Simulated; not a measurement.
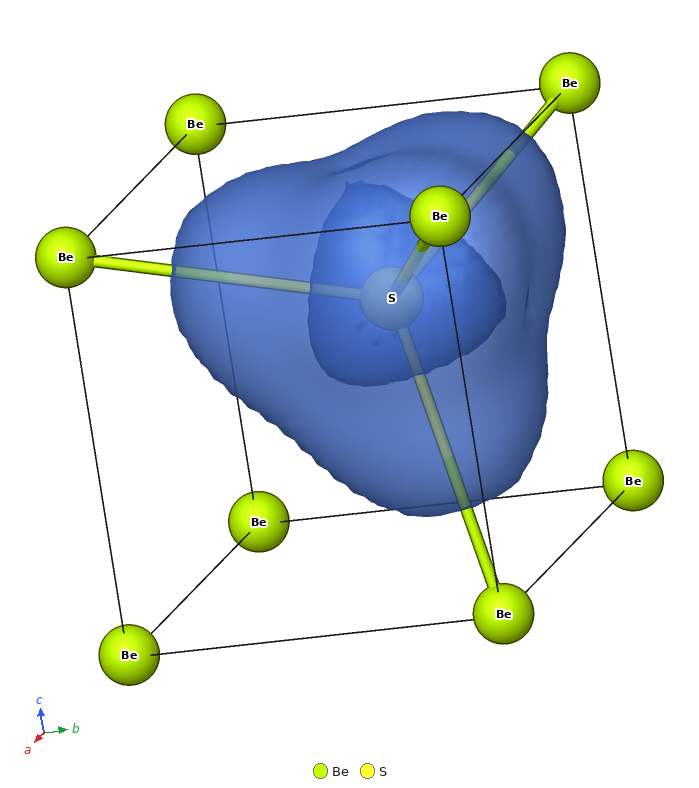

The picture shows: BeS. Isosurface of the electron localisation function at 0.75 (blue), seen at an oblique angle. Only the valence region is drawn (cores and ρ < 0.01 e/Å³ removed). Sticks mark near contacts.

Space group P1; changed on purpose from its base cell (engineering shear strain xz -0.0800, engineering shear strain yz -0.0200).

These are results of DFT PBEsol, scalar-relativistic, plane waves, PAW, not measurements.

Core electrons are frozen (PAW), and the valence fields are smoothed inside the atomic spheres.

```yaml
crystal:
  lattice:
    - [-2.32223, -2.32223, -0.02419]
    - [0.09676, -2.39480, 2.39480]
    - [-2.41899, 0.12095, 2.41899]
  atoms:
    - { symbol: Be, position: [0.99676, 0.00378, 0.00549] }
    - { symbol: S, position: [0.75324, 0.74622, 0.74451] }
```

Question: Identify the bonds, lone pairs and shells in this picture.

Answer: The surface consists of one region wrapped around S (its valence shell), counted in one cell of 2 atoms. Any copies at cell faces, edges or corners count once. Along the contacts the grid gives the following. Be–S (2.06 Å): the ELF peaks at about 0.95 between the atoms; a polar covalent bond. Be–S (2.12 Å): the ELF peaks at about 0.95 between the atoms, as expected for a shared but strongly polarised pair.

Question: Does the calculation make it a metal, or give it a gap?

Answer: It is gapped, with a Kohn–Sham gap of 2.4 eV on the k-point mesh, an upper bound to the gap of this method.

Timing: the PBEsol relaxation behind this (2 atoms in its input) took 31 s of wall time on one thread of Arm Neoverse V2, with a peak memory of 0.42 GiB. The command was `dft run input.yaml --threads 1 --pin off --max-ram 2048MiB --backend cpu --events-out ev --progress --plain --runs-dir out`. The host was shared, so the time is rough. The program was a development build.
